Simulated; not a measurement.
Run report: MoWS4, geometry relaxation (part 2 of 2)

The same run, continued: MoWS4 (interface cell, 12 atoms in the cell); DFT PBEsol, scalar-relativistic, plane waves, PAW, no spin polarisation; cutoff 420 eV, 9×9×1 k-mesh, Gaussian smearing of 0.02 eV. The structure derives from an entry of the Crystallography Open Database. It belongs to a series of runs on one base structure; here: coherent stack.

Geometry of the input (Å; fractional positions):
```
3.1431  0.0000  0.0000
-1.5716  2.7220  0.0000
6.2860  3.6292  25.3307
S  1.2807  0.6403  0.0197
Mo 0.4500  0.2250  0.0813
S  0.9526  0.4763  0.1428
S  1.2859  0.6430  0.2678
Mo 0.4552  0.2276  0.3293
S  0.9579  0.4789  0.3908
S  1.2883  0.6442  0.5169
W  0.4566  0.2283  0.5788
S  0.9581  0.4791  0.6407
S  1.2831  0.6416  0.7688
W  0.4513  0.2257  0.8308
S  0.9529  0.4765  0.8927
```

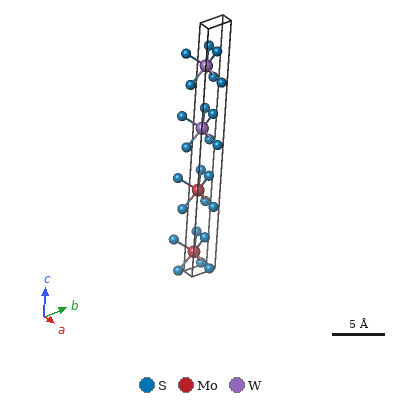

*The geometry at step 2 of the log (ball-and-stick view of the cell of the calculation, seen slightly off an axis; bonded neighbours outside the cell are drawn too).*

**Output, continued**
```
  k-point 0: bands = ["-63.4389", "-63.4323", "-50.5084", "-50.5023", "-27.7571", "-27.7506", "-27.5543", "-27.5543", "-27.5477", "-27.5477", "-24.7154", "-24.7093", "-24.4510", "-24.4510", "-24.4448", "-24.4448", "-4.5543", "-4.4817", "-4.0930", "-3.9877", "-2.9309", "-2.7751", "-2.7222", "-2.5561", "3.5951", "3.9595", "4.2134", "4.6746", "7.3669", "7.5489", "7.5490", "7.5572", "7.5572", "7.5701", "7.5702", "7.5784", "7.5784", "8.1640", "8.1734", "8.7233", "8.7233", "8.7356", "8.7356", "8.8327", "8.8328", "8.8448", "8.8449", "9.3687", "9.7179", "10.5371", "10.5483", "10.8727", "13.0549", "13.0549", "13.0924", "13.0924", "13.3184", "13.3184", "13.3677", "13.3677", "13.3782", "13.3782", "13.4208", "13.4208"]
  k-point 1: bands = ["-63.4365", "-63.4300", "-50.5032", "-50.4970", "-27.7487", "-27.7421", "-27.6005", "-27.5939", "-27.5649", "-27.5584", "-24.7052", "-24.6991", "-24.5027", "-24.4966", "-24.4627", "-24.4565", "-4.3407", "-4.2684", "-3.8997", "-3.7961", "-2.8410", "-2.7099", "-2.6292", "-2.4864", "3.8456", "4.1818", "4.4482", "4.8782", "7.0259", "7.0372", "7.0483", "7.1635", "7.1750", "7.5044", "7.7278", "7.7566", "7.7658", "7.7713", "7.7806", "8.0102", "8.4288", "8.4461", "8.5106", "8.5270", "8.8389", "8.9622", "9.0431", "9.5800", "9.8145", "10.3004", "10.4068", "10.5618", "12.8326", "12.8827", "12.8855", "13.0169", "13.0972", "13.1002", "13.1659", "13.2589", "13.2804", "13.3201", "13.3343", "13.3675"]
  k-point 2: bands = ["-63.4305", "-63.4239", "-50.4899", "-50.4837", "-27.7273", "-27.7208", "-27.7158", "-27.7093", "-27.5919", "-27.5853", "-24.6791", "-24.6730", "-24.6319", "-24.6258", "-24.4922", "-24.4860", "-3.7561", "-3.6865", "-3.3719", "-3.2759", "-2.5990", "-2.5082", "-2.4023", "-2.2954", "4.4313", "4.6621", "4.9390", "5.2192", "6.0259", "6.0529", "6.3637", "6.4097", "6.4883", "6.6499", "6.8516", "6.9499", "7.8329", "7.8529", "7.8732", "7.8914", "8.2798", "8.2903", "8.3058", "8.3147", "8.5651", "8.7729", "8.9550", "9.2995", "9.5175", "9.6733", "9.6911", "9.7459", "12.2124", "12.4385", "12.6955", "12.7100", "12.7772", "12.9700", "13.0454", "13.1177", "13.1792", "13.2990", "13.5608", "13.7068"]
  k-point 24: bands = ["-63.4179", "-63.4114", "-50.4622", "-50.4560", "-27.9238", "-27.9173", "-27.6828", "-27.6762", "-27.6732", "-27.6667", "-24.8646", "-24.8585", "-24.6247", "-24.6186", "-24.5820", "-24.5758", "-2.1762", "-2.1494", "-1.9997", "-1.9685", "-1.9672", "-1.9283", "-1.8499", "-1.8135", "3.9077", "3.9495", "4.3816", "4.4368", "4.9225", "4.9684", "5.0660", "5.1160", "5.8543", "5.9762", "6.0343", "6.1778", "6.8699", "6.9017", "6.9367", "6.9775", "8.0553", "8.2219", "8.2518", "8.2625", "8.2784", "8.4132", "8.4262", "8.5164", "9.7486", "9.8115", "9.8161", "9.8688", "12.5620", "12.5869", "13.1421", "13.1929", "13.2994", "13.3054", "13.8948", "13.9314", "14.0050", "14.1141", "14.3373", "14.5091"]
--- Relaxed structure (1 steps of the walk, 1 accepted, 1 SCFs on fresh bases) ---
  F+E_penalty+E_count = -37398.48781980 eV   max|allowed force component| = 2.170e-3 eV/Å   (the final SCF, on the basis selected at the relaxed cell)
  cell:  # Å, volume = 216.7207 Å³
    - [3.143120828493018, 4.031030698462985e-12, 2.4855485816536575e-12]
    - [-1.571560414193018, 2.722022484604031, -4.971062100057824e-12]
    - [6.2859561699107225, 3.6291984867814286, 25.3307264322]
  atoms:
    - { symbol: S, position: [1.2806987283000002, 0.64034936415, 0.019738873299999994] }
    - { symbol: Mo, position: [0.4499783077999999, 0.2249891539, 0.08126182499999997] }
    - { symbol: S, position: [0.9526474191000001, 0.47632370955000003, 0.14276370139999994] }
    - { symbol: S, position: [1.2859283485999997, 0.6429641742999999, 0.2677890307999999] }
    - { symbol: Mo, position: [0.4552079281000001, 0.2276039640500001, 0.3293119824999999] }
    - { symbol: S, position: [0.9578770394, 0.4789385197000001, 0.39081385889999987] }
    - { symbol: S, position: [1.2883440990000004, 0.6441720495, 0.5168830143999997] }
    - { symbol: W, position: [0.4565585380000001, 0.22827926900000006, 0.5788058340999997] }
    - { symbol: S, position: [0.9581415338000003, 0.47907076690000017, 0.6407145196999998] }
    - { symbol: S, position: [1.2831144786, 0.6415572393, 0.7688328568999998] }
    - { symbol: W, position: [0.45132891770000017, 0.22566445885000008, 0.8307556765999998] }
    - { symbol: S, position: [0.9529119134999999, 0.47645595674999996, 0.8926643621999998] }
--- Löwdin populations: 12 sites ---
  site symbol       q [e]
     0      S      6.0439
     1     Mo     13.7112
     2      S      6.0398
     3      S      6.0421
     4     Mo     13.7114
     5      S      6.0414
     6      S      6.0912
     7      W     13.5761
     8      S      6.0905
     9      S      6.0930
    10      W     13.5760
    11      S      6.0890
  spilling = 0.008600 (of n_electrons = 104.000000)
```

**File populations.tsv**
```
# site	symbol	l	j	q
# orbitals = lowdin
# n_electrons = 104.000000
# spilling = 0.008600
0	S	0_3S	-	1.762737
0	S	1_3P	-	4.281209
1	Mo	0_4S	-	1.965088
1	Mo	0_5S	-	0.524506
1	Mo	1_4P	-	5.993789
1	Mo	2_4D	-	5.227843
2	S	0_3S	-	1.762453
2	S	1_3P	-	4.277346
3	S	0_3S	-	1.762775
3	S	1_3P	-	4.279359
4	Mo	0_4S	-	1.965088
4	Mo	0_5S	-	0.524579
4	Mo	1_4P	-	5.993784
4	Mo	2_4D	-	5.227935
5	S	0_3S	-	1.762489
5	S	1_3P	-	4.278883
6	S	0_3S	-	1.775497
6	S	1_3P	-	4.315724
7	W	0_5S	-	1.975954
7	W	0_6S	-	0.606688
7	W	1_5P	-	5.995827
7	W	2_5D	-	4.997597
8	S	0_3S	-	1.775407
8	S	1_3P	-	4.315059
9	S	0_3S	-	1.775574
9	S	1_3P	-	4.317422
10	W	0_5S	-	1.975955
10	W	0_6S	-	0.606643
10	W	1_5P	-	5.995832
10	W	2_5D	-	4.997527
11	S	0_3S	-	1.775292
11	S	1_3P	-	4.313709
```

**Trajectory as extended XYZ (Å, eV, eV/Å), 2 frames, from step=1 to step=2**
```
12
Lattice="3.1431 0.0000 0.0000 -1.5716 2.7220 0.0000 6.2860 3.6292 25.3307" Properties=species:S:1:pos:R:3:forces:R:3 step=1 energy=-37398.48782 pressure_GPa=0.13
S     3.1431    1.8147    0.5000   -0.0001   0.0000   0.0009
Mo    1.5716    0.9073    2.0584    0.0001   0.0000  -0.0006
S     3.1431    1.8147    3.6163    0.0000   0.0000  -0.0010
S     4.7147    2.7220    6.7833   -0.0001   0.0000   0.0007
Mo    3.1431    1.8147    8.3417    0.0001   0.0000   0.0006
S     4.7147    2.7220    9.8996    0.0000   0.0000  -0.0022
S     6.2862    3.6293   13.0930    0.0000   0.0000   0.0000
W     4.7146    2.7220   14.6616    0.0000   0.0000   0.0007
S     6.2862    3.6293   16.2298    0.0000   0.0000   0.0002
S     7.8576    4.5366   19.4751    0.0000   0.0000  -0.0002
W     6.2860    3.6292   21.0436    0.0000   0.0000  -0.0002
S     7.8576    4.5366   22.6118    0.0000   0.0000   0.0009
12
Lattice="3.1431 0.0000 0.0000 -1.5716 2.7220 0.0000 6.2860 3.6292 25.3307" Properties=species:S:1:pos:R:3:forces:R:3 step=2 energy=-37398.48782 pressure_GPa=0.13
S     3.1431    1.8147    0.5000   -0.0001   0.0000   0.0008
Mo    1.5716    0.9073    2.0584    0.0001   0.0000  -0.0006
S     3.1431    1.8147    3.6163    0.0000   0.0000  -0.0010
S     4.7147    2.7220    6.7833   -0.0001   0.0000   0.0007
Mo    3.1431    1.8147    8.3417    0.0001   0.0000   0.0006
S     4.7147    2.7220    9.8996    0.0000   0.0000  -0.0022
S     6.2862    3.6293   13.0930    0.0000   0.0000   0.0001
W     4.7146    2.7220   14.6616    0.0000   0.0000   0.0006
S     6.2862    3.6293   16.2298    0.0000   0.0000   0.0003
S     7.8576    4.5366   19.4751    0.0000   0.0000  -0.0002
W     6.2860    3.6292   21.0436    0.0000   0.0000  -0.0001
S     7.8576    4.5366   22.6118    0.0000   0.0000   0.0009
```

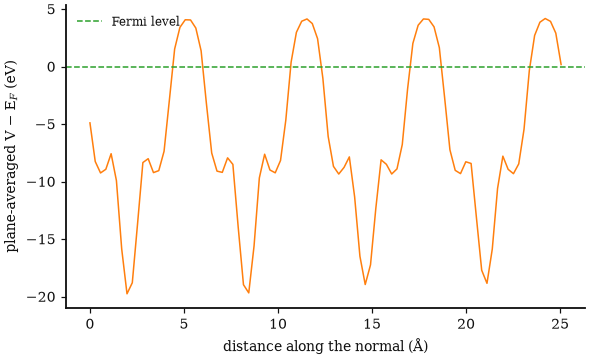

*Plane average of the electrostatic potential energy of an electron across the cell, from the Fermi level.*

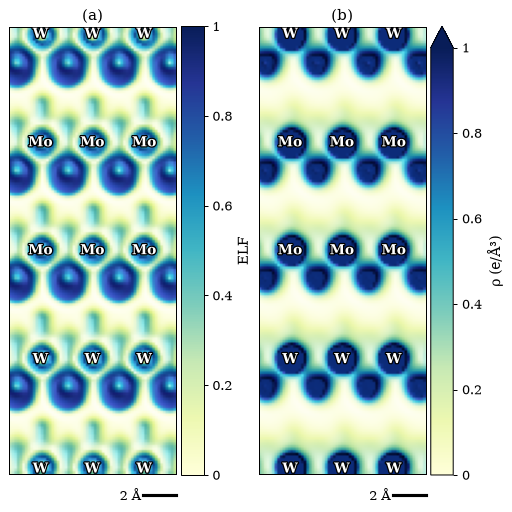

*(a) ELF; (b) valence charge density (pseudo) on the (100) plane of the calculation cell.*

Atoms in the plane: Mo and W. Away from the nuclei the density in this plane falls to 0.03 e/Å³ at its lowest. The strong features right at Mo and W lie inside the PAW spheres (semicore, d or f shells) and say nothing about bonding. The plotted fields are those of the smooth pseudo-waves, so they aren't physical inside the PAW spheres.

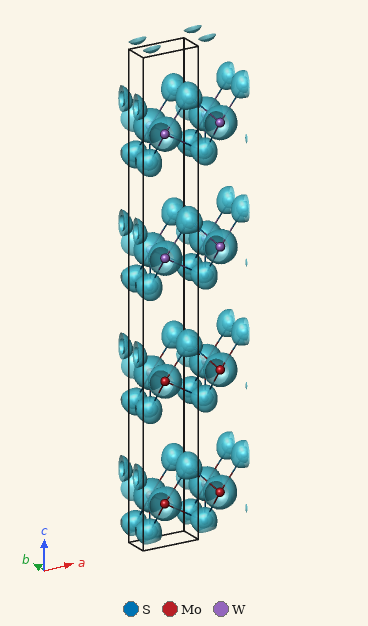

*Isosurface of the valence electron density at 1 e/Å³ (cyan), seen slightly off an axis. Sticks mark near contacts. The outline is the calculation cell.*

At this value the density breaks into separate islands; it holds about 45 % of the electrons treated as valence (semicore included). It is pinched off along the Mo–S (2.39 Å) and W–S (2.40 Å) contacts. On the grid the lowest density along these lines, outside the cores, is 0.62 e/Å³ (Mo–S, 2.39 Å) and 0.64 e/Å³ (W–S, 2.40 Å).

The PBEsol cell relaxation behind this (12 atoms in its input) took 21 s of wall time on 2 threads of Intel Xeon 6975P-C (Granite Rapids), with a peak memory of 0.73 GiB. Launch command: `dft run input.yaml --threads 2 --pin off --max-ram 5120MiB --backend cpu --events-out ev --progress --plain --runs-dir out`. The host was shared with other jobs. The program was a development build.
